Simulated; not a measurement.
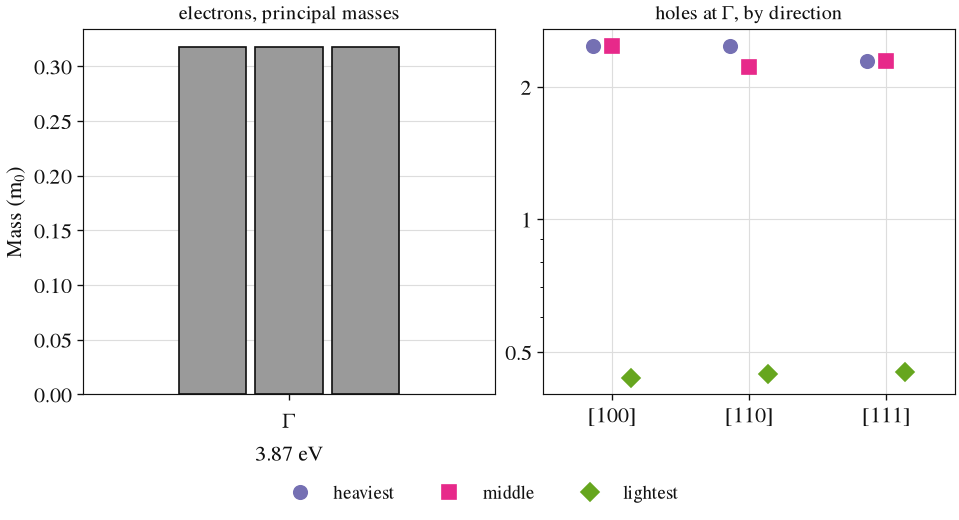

Effective masses at the band extrema of rocksalt KI, space group Fm-3m, 2 atoms in the primitive cell, in a cell relaxed beforehand (cubic a = 7.005 Å), in units of the free-electron mass, from finite differences of the levels. Left, the three principal masses of each conduction valley, with its energy above the valence top; right, the masses of the bands that meet at the valence top.

Computed with an electronic-structure code: PBEsol, built-in PAW set, no spin polarisation, no spin-orbit coupling, 6×6×6 k mesh, 420 eV cutoff, fixed occupations.

Question: What are the masses of the lowest valley?

Answer: It lies at Γ, 3.87 eV above the valence top, and is isotropic with m* = 0.318.

Question: How do the hole masses depend on direction?

Answer: Along [100] 2.47, 2.47 and 0.437; along [110] 2.47, 2.21 and 0.446; along [111] 2.29, 2.29 and 0.45.

Spin-orbit coupling is left out, which matters for I. The PAW data sets were made with another functional. LDA, GGA and most meta-GGA functionals understate gaps. Without spin-orbit coupling the bands that meet at the top aren't the heavy and light holes of experiment. An understated gap makes light masses too light.

Cost: the run behind this (2 atoms in its input) needed 3 s of wall time on one thread of Arm Neoverse V1, with a peak memory of 0.28 GiB. The command was `dft run input.yaml --threads 1 --pin off --max-ram 3072MiB --backend cpu --events-out ev --progress --plain --runs-dir out`. The host was shared, so the time is rough. The program was a development build.
